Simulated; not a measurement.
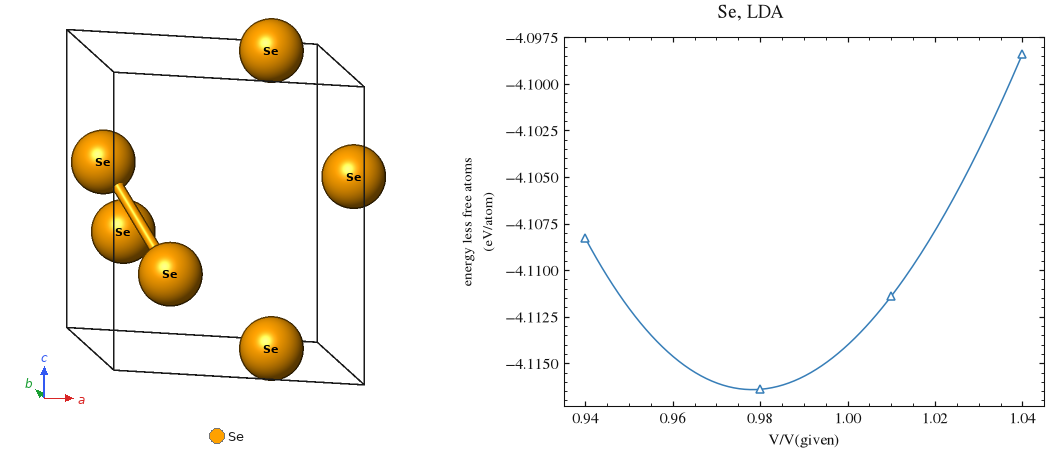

The plot gives the computed energy less free atoms against V/V(given) for Se, space group P3_121 (No. 152). The conventional cell is drawn beside the plot.

The given structure:
```cif
data_structure
_symmetry_space_group_name_H-M 'P 1'
_symmetry_Int_Tables_number 1
_cell_length_a 4.3662
_cell_length_b 4.3662
_cell_length_c 4.9536
_cell_angle_alpha 90.000
_cell_angle_beta 90.000
_cell_angle_gamma 120.000
_cell_volume 81.78
loop_
_atom_site_label
_atom_site_type_symbol
_atom_site_fract_x
_atom_site_fract_y
_atom_site_fract_z
_atom_site_occupancy
Se1 Se 0.22540 0.00000 0.33333 1
Se2 Se 0.00000 0.22540 0.66667 1
Se3 Se 0.77460 0.77460 0.00000 1
```

How it was computed, with an electronic-structure code: periodic Kohn-Sham DFT of a crystal at fixed atoms, scaled to the stated factor times the given cell; pressure positive in compression, energy less spherical unpolarised free atoms. Level: LDA.

```tsv
setting	value
method	all-electron LAPW
relativity	scalar
k mesh	6×6×5
occupations	Fermi–Dirac
smearing width	0.03 eV
basis error target	0.5 (meV/atom)
nucleus	Gaussian
```

V(given) is 27.26 Å³/atom.

From this curve and the settings, what does the calculation give for the pressure at the same points?

The pressure falls from 2.614 GPa at V/V(given) 0.94 to −3.232 GPa at 1.04, and changes sign near 0.98.

| V/V(given) | pressure (GPa) |
| --- | --- |
| 0.94 | 2.614 |
| 0.98 | −0.117 |
| 1.01 | −1.803 |
| 1.04 | −3.232 |

Limits of the calculation: the atomic fractions, and in a volume scan the shape, are frozen while scaling, which makes layered, chain and framework solids too stiff.

Time and hardware: 4 timed runs behind this (inputs of 3 atoms) took 70 to 71 s of wall time each, on one thread of Arm Neoverse V1. Launch command: `dft run input.yaml --threads 1 --pin off --max-ram 4096MiB --backend cpu --events-out ev --progress --plain --runs-dir out`. The hosts were shared, and the program was a development build.
